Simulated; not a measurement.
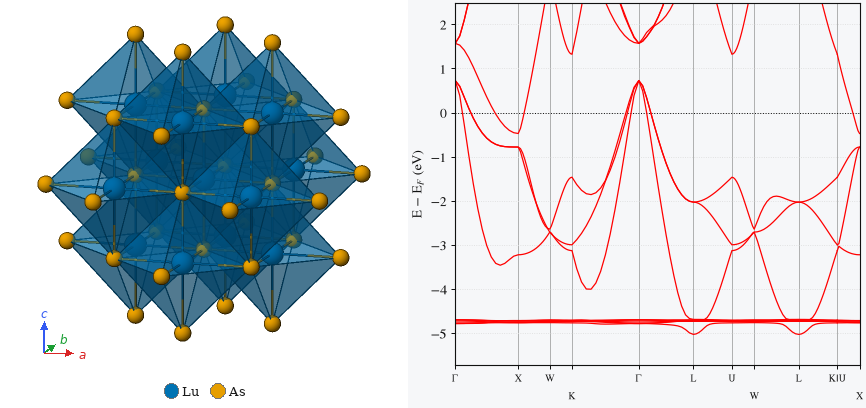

Band structure, beside the structure. Energies are counted from the Fermi level.

This input was run:

```yaml
crystal:
  lattice:
    - [0.0, 2.838190747, 2.838190747]
    - [2.838190747, 0.0, 2.838190747]
    - [2.838190747, 2.838190747, 0.0]
  atoms:
    - { symbol: Lu, position: [0.5, 0.5, 0.5] }
    - { symbol: As, position: [0.0, 0.0, 0.0] }
hamiltonian:
  xc: pbesol
  pseudopotentials: { kind: paw }
kpoints:
  mp_grid: { grid: [8, 8, 8] }
  band_path:
    path:
      - [[0.0, 0.0, 0.0], [0.5, 0.0, 0.5], [0.5, 0.25, 0.75], [0.375, 0.375, 0.75], [0.0, 0.0, 0.0], [0.5, 0.5, 0.5], [0.625, 0.25, 0.625], [0.5, 0.25, 0.75], [0.5, 0.5, 0.5], [0.375, 0.375, 0.75]]
      - [[0.625, 0.25, 0.625], [0.5, 0.0, 0.5]]
    npoints: 14
scf:
  occupations: { method: fermi_dirac, width: 0.05 }
  n_extra_bands: 6
output:
  forces: true
  stress: true
  eigenvalues: true
  fatbands: true
  write_density: true
  write_potential: true
  elf: true
  volumetric_format: npy
```

System: rocksalt LuAs, space group Fm-3m (No. 225), 2 atoms in the primitive cell.

Method: PBEsol, built-in PAW, no spin polarisation, no spin-orbit coupling, 8×8×8 k mesh, 420 eV cutoff, Fermi-Dirac smearing of 0.05 eV.

> Is there a gap at the Fermi level?

A metal: 4 bands cross the Fermi level along this path.

> On which lines of the path do bands cross the Fermi level?

Bands cross the Fermi level on Γ–X, X–W, K–Γ, Γ–L and U–X, and not on W–K, L–U, U–W, W–L and L–K.

Spin-orbit coupling is left out, which matters for Lu and As. The PAW data sets were made with another functional. Semilocal functionals put the filled 4f levels of Lu too high. The cell is a database's computed one.

Run time: the PBEsol band structure behind this (2 atoms in its input) took 4.2 s of wall time on 2 threads of Arm Neoverse V2, with a peak memory of 0.37 GiB. Launch command: `dft run input.yaml --threads 2 --pin off --max-ram 5632MiB --backend cpu --events-out ev --progress --plain --runs-dir out`. The host was shared, and the program was a development build.
